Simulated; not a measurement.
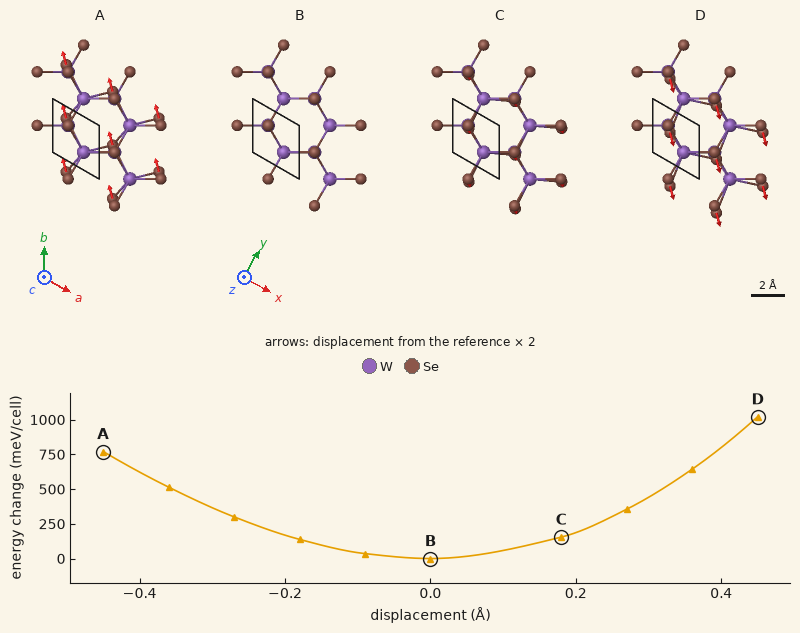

Energy scan for crystalline WSe2 (P6_3/mmc), in which a Se atom (one in each cell of 6 atoms) is moved along Cartesian [1 -1 0], all else fixed. The lettered frames are marked on the plot. Style: ball-and-stick. Shown: the cell of the calculation, repeated 2 × 2 × 1 with one cell outlined, along the c axis. Red arrows: displacements from the reference.

All numbers below come from an electronic-structure code, DFT PBE, scalar-relativistic, plane waves, PAW. Settings: plane-wave cutoff 420 eV; k-point mesh 12 × 12 × 2; occupations gaussian; smearing width 0.05 eV; no spin polarisation. Energies (free energies at the smearing named) are counted from the cell as listed in its source, which wasn't relaxed.

### Read off the main features of the energy profile.

Of the computed points the lowest is at the displacement 0.00 Å, 0 meV/cell. At the ends of the scan the energy is 770 meV/cell (−0.45 Å) and 1020 meV/cell (0.45 Å). A fit over the points gives a curvature at zero of about 9 eV/Å². The well is lopsided: at ±0.45 Å the energy is 1.3 times higher on the positive side. At the highest point the shortest interatomic distance is 2.23 Å, against 2.53 Å in the reference. The distortion takes the space group from P6_3/mmc to P1.

The computed points:

```tsv
displacement (Å)	energy change (meV/cell)
−0.45	770
−0.36	514
−0.27	300
−0.18	138
−0.09	36
0.00	0
0.18	154
0.27	355
0.36	643
0.45	1020
```

Limits of the set-up: without a dispersion correction the spacing of layers or molecules that only dispersion holds together is unreliable.

Run times: 10 of the runs behind this (PBE single point; inputs of 6 atoms) took 8.2 to 76 s of wall time each (median 56 s), on 2 threads of Arm Neoverse V1. Launch command: `dft run input.yaml --threads 2 --pin off --max-ram 5120MiB --backend cpu --events-out ev --progress --plain --runs-dir out`. The hosts were shared with other jobs. The program was a development build.
